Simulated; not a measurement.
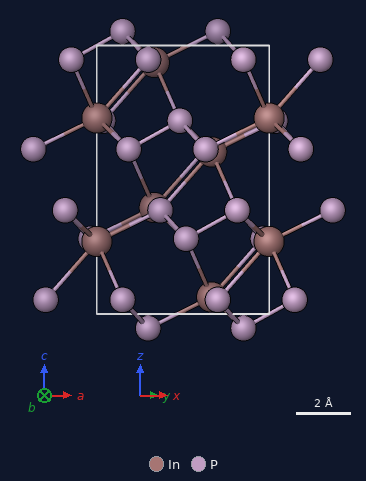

Solid InP$_{3}$ (R-3m): the cell is strained along z alone, with the atoms kept at their fractional coordinates. x, y and z are the Cartesian axes of the input. The picture shows the reference cell. The picture is a ball-and-stick view of the conventional cell (3 times the calculation's cell), seen along the b axis. Lengths and directions refer to the drawn axes.

Theory: DFT r2SCAN, scalar-relativistic, plane waves, PAW. (plane-wave cutoff 500 eV; k-point mesh 6 × 6 × 6; occupations gaussian; smearing width 0.15 eV; no spin polarisation). Energies (free energies at the smearing named) are counted from the relaxed crystal.

```
In P
1.0
     3.74150    2.16016    3.36925
    -3.74150    2.16016    3.36925
     0.00000   -4.32031    3.36925
In P
2 6
Direct
  0.27025 0.27025 0.27025
  0.72975 0.72975 0.72975
  0.79829 0.24470 0.79829
  0.79829 0.79829 0.24470
  0.24470 0.79829 0.79829
  0.20171 0.75530 0.20171
  0.75530 0.20171 0.20171
  0.20171 0.20171 0.75530
```

Predict the energy profile (the strain: −0.0600, −0.0450, −0.0300, −0.0150, 0.0000, 0.0150, 0.0300, 0.0450, 0.0525, 0.0600).

```tsv
strain	ΔE (meV/atom)
−0.0600	25.5
−0.0450	13.9
−0.0300	6.0
−0.0150	1.5
0.0000	0.0
0.0150	1.5
0.0300	5.9
0.0450	13.0
0.0525	17.4
0.0600	22.5
```

The lowest computed point lies at the strain 0.00 (0.0 meV/atom). At the ends of the scan the energy is 25.5 meV/atom (−0.06) and 22.5 meV/atom (0.06). The curvature at zero strain, (1/V) d²E/dε², is about 100 GPa; it is C₃₃ with clamped ions. The distortion keeps the space group R-3m. At the strain −0.06 the cell of the drawing goes c 10.108 → 9.501 Å.

The computed profile:

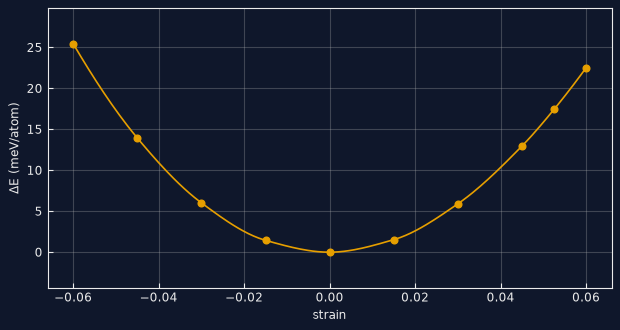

Cost: 10 of the runs behind this (r2SCAN single point; inputs of 8 atoms) took 7.9 to 13 s of wall time each (median 11 s), on 2 threads of virtual AMD Turin (Zen 5). Launch command: `dft run input.yaml --threads 2 --pin off --max-ram 5120MiB --backend cpu --events-out ev --progress --plain --runs-dir out`. The hosts were shared with other jobs. The program was a development build.
